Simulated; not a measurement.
The structure in question:

```
Zr N O
1.0
     6.23138    0.00000    0.00000
    -0.99830    6.20917    0.00000
    -1.11165   -1.37401    6.24146
Zr N O
7 4 8
Direct
  0.27887 0.12685 0.61929
  0.00000 0.00000 0.00000
  0.84080 0.38500 0.67824
  0.60454 0.32448 0.13438
  0.39546 0.67552 0.86562
  0.15920 0.61500 0.32176
  0.72113 0.87316 0.38071
  0.93114 0.07528 0.68272
  0.56558 0.40609 0.81827
  0.43443 0.59391 0.18173
  0.06886 0.92472 0.31728
  0.32323 0.08245 0.95237
  0.57766 0.16904 0.40706
  0.94398 0.32805 0.10821
  0.18420 0.42875 0.56952
  0.81580 0.57125 0.43048
  0.05602 0.67195 0.89179
  0.42234 0.83096 0.59294
  0.67677 0.91755 0.04763
```

> Describe what this structure looks like.

The stoichiometry is Zr7N4O8. The lattice is primitive triclinic and the space group P-1 (No. 2). The cell has 19 atoms, namely 7 Zr, 4 N, 8 O. Within bonding distance, the neighbour counts come to Zr 6 to 7 (mean 6.6), N 4 and O 3 to 4 (mean 3.8). Some metal-metal contacts may not be counted.

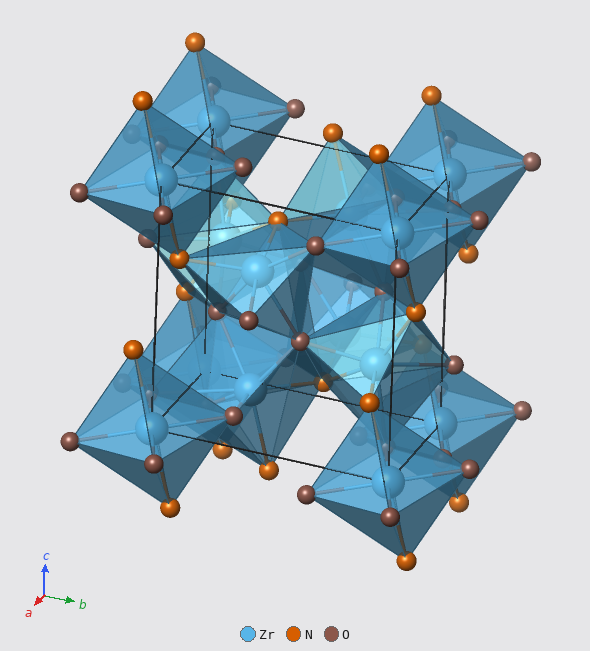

The figure gives a polyhedral picture of the atoms, viewed slightly off an axis. Thin lines show the conventional unit cell, with boundary atoms drawn in all their periodic places. Some atoms of the next cells are drawn as well. Colours: zirconium blue, nitrogen orange, oxygen brown.

Provenance: a structure listed in the Materials Project. Earlier steps of the study may have refined or changed the cell and positions. It went into a calculation with the program.

The run behind this (19 atoms in its input) took 1.7 min of wall time on one thread of Arm Neoverse V1. Command: `dft run input.yaml --threads 1 --pin off --max-ram 2560MiB --backend cpu --events-out ev --progress --plain --runs-dir out`. The host was shared with other jobs. The program was a development build.
